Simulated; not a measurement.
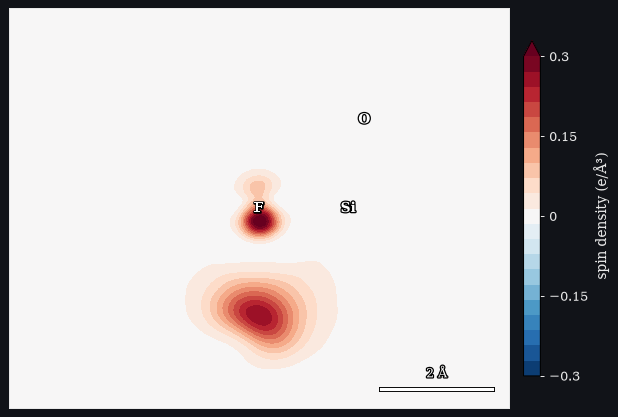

F on an oxygen site in SiO2 (48-site supercell, relaxed). Spin density (up less down): a map on a plane through the defect site (centre) and two of its neighbours; periodic copies of the defect may show near the edges.

Host space group I-42d; k mesh 2×2×2, Gaussian smearing of 0.05 eV; spin-polarised. The whole host distorts in the relaxation (its database cell isn't a minimum at this level), so more than the defect changes. The F atom has relaxed 1.2 Å away from where it was put; distances are from its end position. Periodic copies of the defect are only 9.5 Å apart, so its states may overlap. The defect started at one place with small seeded moments; other sites and spin states weren't tried.

All numbers below come from DFT PBE, scalar-relativistic, plane waves, PAW.

In a PAW calculation such maps are meaningful between the atoms, not at the nuclei.

How large is the moment, and where does it sit?

The supercell carries 1.0 μB.
The unpaired spin is localised: about 95 % of it stands above the even share that like atoms far from the site hold, and about 15 % lies on the two atoms within 1.9 Å of the site, out of 48. The largest shares are on one Si atom 2.6 Å from the site (40 %), the F atom at the site (15 %), one O atom 3.8 Å from the site (10 %) and one O atom 3.5 Å from the site (10 %).
Shares are sums over atomic cells sized by the Bader volumes.

Timing: 3 timed runs behind this (inputs of 48 atoms) needed 8.7 s to 8.6 min of wall time each, on 4 threads of Arm Neoverse V1. Launch command: `dft run input.yaml --threads 4 --pin off --max-ram 10240MiB --backend cpu --events-out ev --progress --plain --runs-dir out`. The machines were shared, and the program was a development build.
